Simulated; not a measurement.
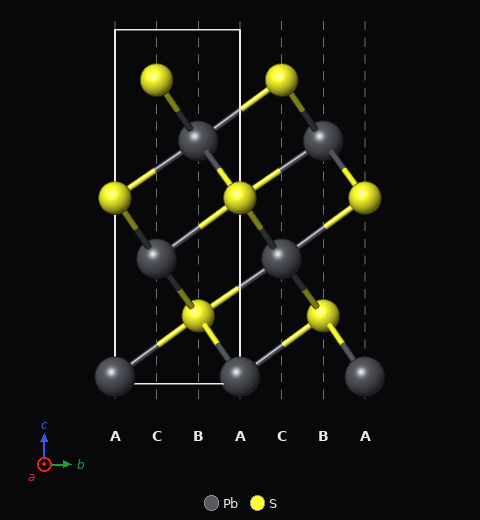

Projection along an edge of the hexagonal mesh, stacking direction c upwards. The dashed lines mark the three columns A (0, 0), B (1/3, 2/3) and C (2/3, 1/3). The sequence starts with the first layer at or above the cell's origin.

PbS: the input geometry of an electronic-structure calculation (not necessarily at equilibrium).

Give the sequence of layers in one repeat, with element and column.

Answer. Pb(A) – S(B) – Pb(C) – S(A) – Pb(B) – S(C) (six layers in 10.36 Å).

How are the S layers alone stacked?

Answer. S layers alone: BAC, the cubic close-packed type.

Which positions between or in the S layers do the other atoms fill?

Answer. Pb: three octahedral sites (per hexagonal cell).

Heights of the layers:

| layer | atoms (column) | height (Å) | to next (Å) |
| --- | --- | --- | --- |
| 1 | Pb(A) | 0.20 | 1.78 |
| 2 | S(B) | 1.98 | 1.67 |
| 3 | Pb(C) | 3.65 | 1.78 |
| 4 | S(A) | 5.44 | 1.67 |
| 5 | Pb(B) | 7.11 | 1.78 |
| 6 | S(C) | 8.89 | 1.67 |

The PBE+D3(BJ) single point behind this (16 atoms in its input) took 6.3 s of wall time on 4 threads (processor not recorded). Command: `dft run input.yaml --threads 4 --pin off --max-ram 5120MiB --backend cpu --events-out ev --progress --plain --runs-dir out`. The program was a development build.
